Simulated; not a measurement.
System: Ge.

Input file:

```
crystal:
  lattice:
    - [0.0, 2.82891, 2.82891]
    - [2.82891, 0.0, 2.82891]
    - [2.82891, 2.82891, 0.0]
  atoms:
    - { symbol: Ge, position: [0.5, 0.5, 0.5] }
    - { symbol: Ge, position: [0.75, 0.75, 0.75] }
scf:
  occupations: { method: gaussian, width: 0.005 }
output:
  forces: false
  stress: false
  eigenvalues: true
  eigenstates:
    kpoints:
      - [0.0, 0.0, 0.0]
      - [0.125, 0.125, 0.125]
      - [0.25, 0.25, 0.25]
      - [0.375, 0.375, 0.375]
      - [0.5, 0.5, 0.5]
      - [0.0, 0.0, 0.0]
      - [0.0625, 0.0, 0.0625]
      - [0.125, 0.0, 0.125]
      - [0.1875, 0.0, 0.1875]
      - [0.25, 0.0, 0.25]
      - [0.3125, 0.0, 0.3125]
      - [0.375, 0.0, 0.375]
      - [0.4375, 0.0, 0.4375]
      - [0.5, 0, 0.5]
    e_range: [-2, 3]
  write_density: true
  write_potential: true
  elf: true
  volumetric_format: npy
kpoints:
  mp_grid: { grid: [12, 12, 12] }
hamiltonian:
  xc: r2scan
magnetization:
  noncollinear: true
  spin_orbit: true
```

Launched as:

```sh
dft run input.yaml --threads 8 --pin off --max-ram 49152MiB --backend cpu --events-out ev --progress --plain --runs-dir out
```

Below, planes, directions and counts refer to the conventional cell (a = 5.66 Å, b = 5.66 Å, c = 5.66 Å, α = 90.00°, β = 90.00°, γ = 90.00°).

Space group Fd-3m.

These are results of an electronic-structure code, DFT r2SCAN, spin-orbit coupling, plane waves, PAW, not measurements.

> What can the converged valence pseudo-density and electron localisation function tell about the bonding?

Ge–Ge (2.45 Å): ρ is about 0.52 e/Å³ halfway; the ELF peaks at about 0.80 between the atoms, as expected for localised, covalent bonding.

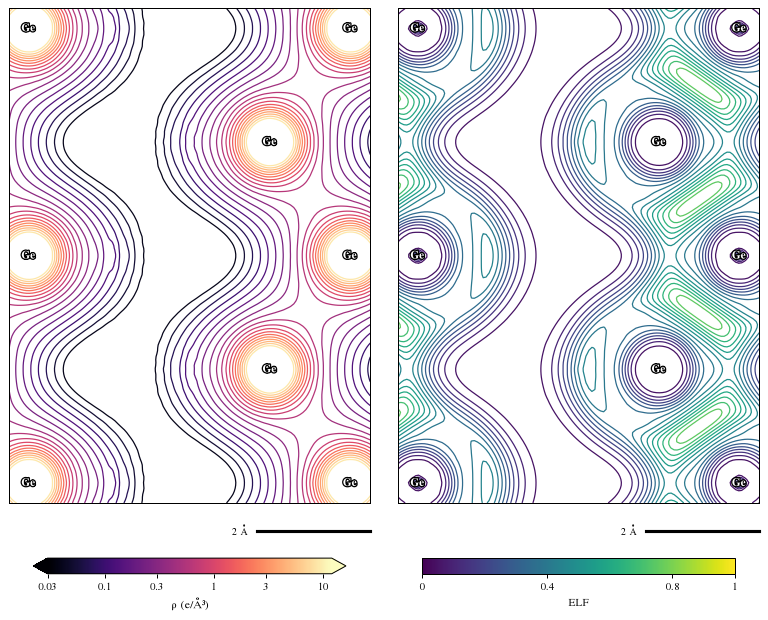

Computed valence pseudo-density and electron localisation function on the (011) plane of the conventional cell, in this order. 

In a PAW calculation such maps are meaningful between the atoms, not at the nuclei.

Cost: the r2SCAN single point with spin-orbit coupling behind this (2 atoms in its input) took 8 s on 8 threads of Arm Neoverse V1, with a peak memory of 0.87 GiB. The host was shared with other jobs. The program was a development build.
